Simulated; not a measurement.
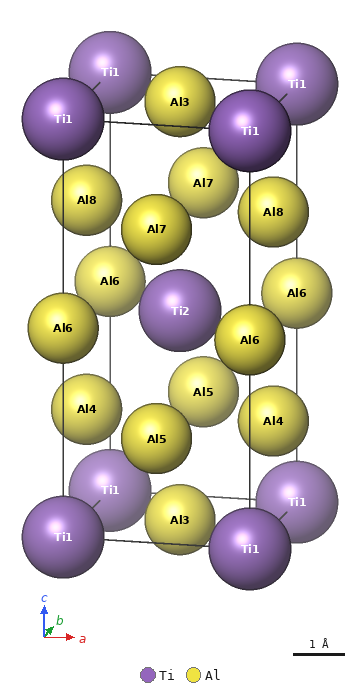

This is crystalline TiAl3 (set up in I4/mmm). The picture is a spheres-only view of the cell of the calculation, seen slightly off an axis.

Level of theory: DFT PBE, scalar-relativistic, plane waves, PAW. Settings: plane-wave cutoff 420 eV; k-point mesh 10 × 10 × 4; occupations gaussian; smearing width 0.1 eV; no spin polarisation.

Now this is done to it. Biaxial strain in the a–b plane, −2.0 %, is applied. The c axis and the atoms are relaxed.

Question: What does the calculation give for the changed structure?

Answer: Cell: a = b 3.845 → 3.768 Å (−2.0 %), c 8.623 → 8.691 Å (+0.8 %). Volume −3.2 %. No atom moves by more than 0.005 Å relative to the cell. Some distances before and after: Al–Al 2.719 → 2.665 Å, Al–Ti 2.719 → 2.665 Å, Al–Ti 2.889 → 2.876 Å, Al–Al 2.889 → 2.876 Å. The space group stays I4/mmm (No. 139). Energy change: +10.8 meV per atom. The pressure goes from 0.0 to 3.8 GPa. The principal stresses (compression positive) are 0.0 GPa along c and 5.8 GPa across it. Both are metals.

The changed structure in the same view:

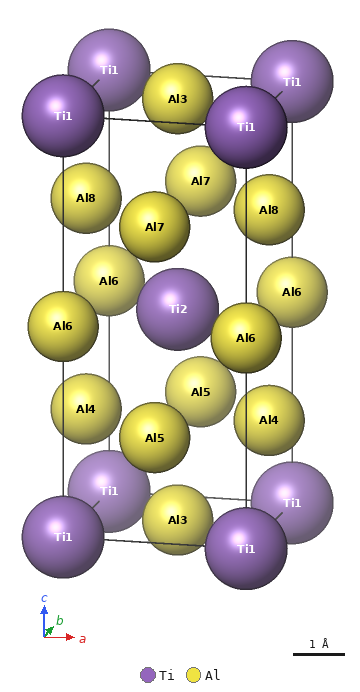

Wall-clock times with 8 atoms in the input, where recorded: PBE single point, 7 s; PBE cell relaxation, 27 s. They ran on one thread of Intel Xeon 6975P-C (Granite Rapids). This isn't a like-for-like benchmark. The hosts were shared, so the times are rough. The program was a development build.
